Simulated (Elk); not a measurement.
Here is a crystal structure:

```yaml
crystal:
  lattice:
    - [3.41324, 0.00000, 0.00000]
    - [-1.70662, 2.95595, 0.00000]
    - [0.00000, 0.00000, 6.61142]
  atoms:
    - { symbol: Hg, position: [0.00000, 0.00000, 0.00000] }
    - { symbol: Hg, position: [0.66667, 0.33333, 0.33333] }
    - { symbol: Hg, position: [0.33333, 0.66667, 0.66667] }
```

### What crystal do these data define?

The element is mercury. Symmetry: R-3m (No. 166), rhombohedral (trigonal R) lattice. The cell holds three atoms. Hg is coordinated by six Hg at 2.96 Å. The bonds build a three-dimensional framework.

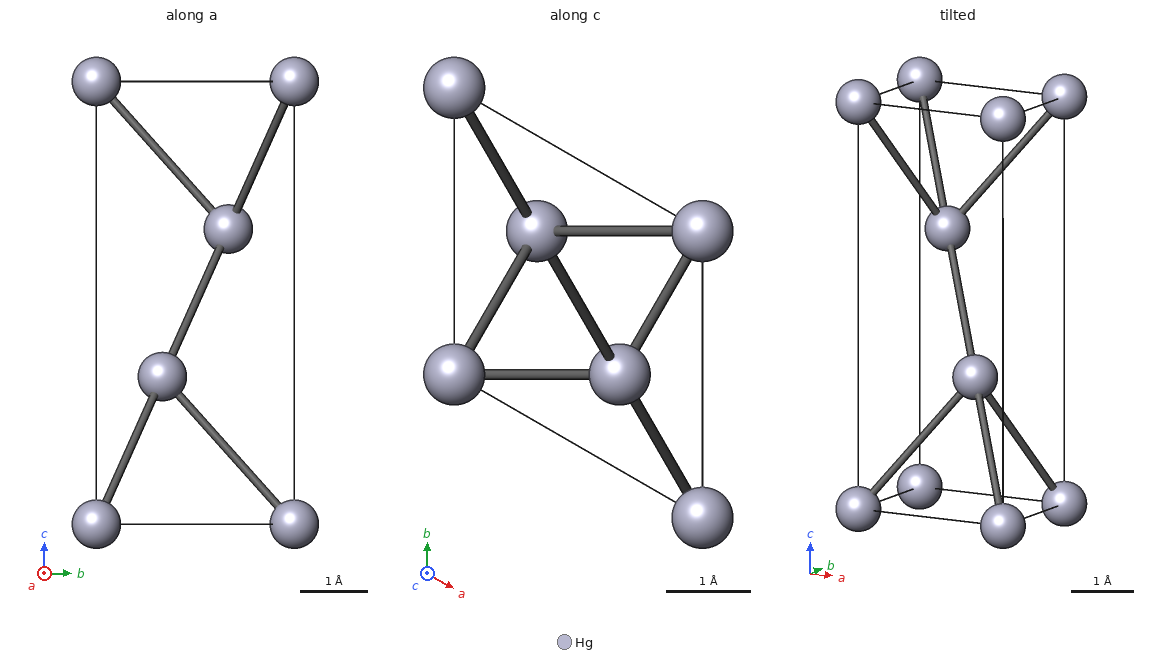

View along the a axis, along the c axis and slightly off an axis, drawn as a ball-and-stick model. Atoms at the boundary of the conventional unit cell (the box) are drawn once for each face, edge or corner they touch. Colours: mercury light grey.

Provenance: a structure as deposited in the Crystallography Open Database. The cell was then strained or its atoms displaced on purpose. Elk was used for an electronic-structure calculation on it.

The Elk run behind this needed 8.8 s (wall time) on one thread (processor not recorded). Launch command: `OMP_NUM_THREADS=1 elk`.
